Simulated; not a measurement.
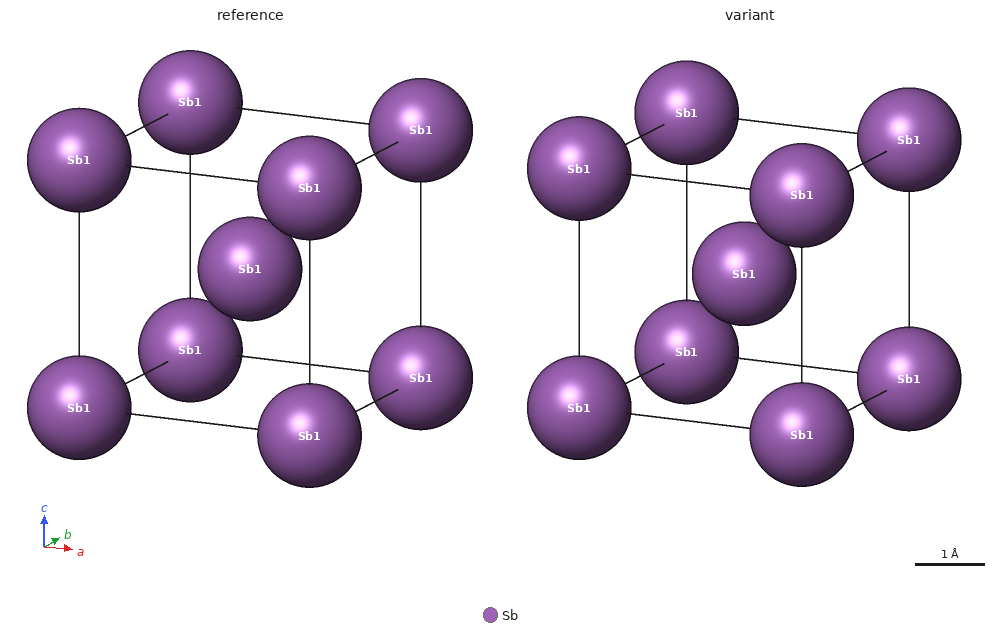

Left: a symmetric starting cell of Sb. Right: the same structure after one change, at the same scale. The picture is a spheres-only view of the conventional cell (2 times the calculation's cell), seen slightly off an axis. Lengths and directions refer to the drawn axes.

Theory: DFT LDA, scalar-relativistic, plane waves, PAW. Settings: plane-wave cutoff 420 eV; k-point mesh 16 × 16 × 16; occupations gaussian; smearing width 0.1 eV; no spin polarisation.

What distinguishes the right structure from the left one?

Answer. All lengths are scaled by −3.4 % (volume −9.8 %), the atoms keeping their fractional coordinates. No relaxation follows. The starting cell wasn't computed here and needn't be at equilibrium, so the pressure needn't be due to the change alone.

How do the computed properties respond?

Answer. Near-neighbour distances before and after: Sb–Sb 3.241 → 3.132 Å. The space group stays Im-3m (No. 229). The pressure is 6.3 GPa (not all of it need come from the change, since the unchanged cell can be under pressure at this level too). All forces vanish by symmetry.

Run time: the LDA single point behind this took 2.2 s on one thread (processor not recorded). Command: `dft run input.yaml --threads 1 --pin off --max-ram 1331MiB --backend cpu --events-out ev --progress --plain --runs-dir out`. The program was a development build.
